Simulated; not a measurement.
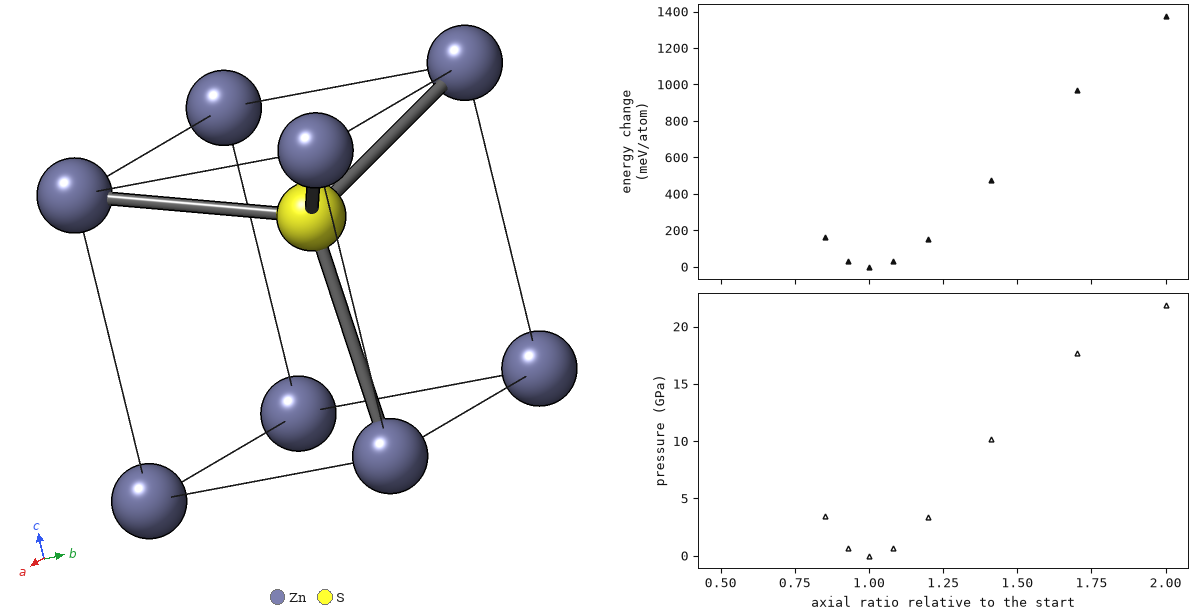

The figure shows the energy change and pressure against relative axial ratio for ZnS, space group F-43m (No. 216). The cell is drawn beside the plot.

Structure:
```
CELL_PARAMETERS angstrom
0.00000 2.72156 2.72156
2.72156 0.00000 2.72156
2.72156 2.72156 0.00000
ATOMIC_POSITIONS crystal
Zn 0.00000 0.00000 0.00000
S 0.75000 0.75000 0.75000
```

Computed with an electronic-structure code: deformation of a crystal at fixed volume, lengths along the axis scaled against those across it, fractional coordinates fixed, by plane-wave density functional theory with PAW datasets, free energies less that of the undisturbed cell, pressure positive in compression; scalar-relativistic. Level: PBE, no spin polarisation.

- wave cutoff: 420 eV
- k mesh: 10×10×10
- occupations: Gaussian
- smearing width: 0.05 eV
- k shift: (0, 0, 0) (mesh steps)
- start: relaxed
- path: trigonal
- axis direction: (0.5774, 0.5774, 0.5774) (Cartesian unit vector)

The points at relative axial ratio 0.50, 0.60 and 0.71 are left out of the plot. What values does the calculation give there?

```csv
axial ratio relative to the start,energy change (meV/atom),pressure (GPa)
0.50,5280,84.9
0.60,2348,42.5
0.71,883,17.4
```

Caveats: atoms far too close at some points of the scan; gap closes along the scan on a mesh chosen for the insulator.

Timing: 11 of the runs behind this (PBE single point; inputs of 2 atoms) took 3.2 to 7.9 s of wall time each (median 5.5 s), on one thread of Intel Xeon Platinum 8488C (Sapphire Rapids). Launch command: `dft run input.yaml --threads 1 --pin off --max-ram 2560MiB --backend cpu --events-out ev --progress --plain --runs-dir out`. The hosts were shared with other jobs. The program was a development build.
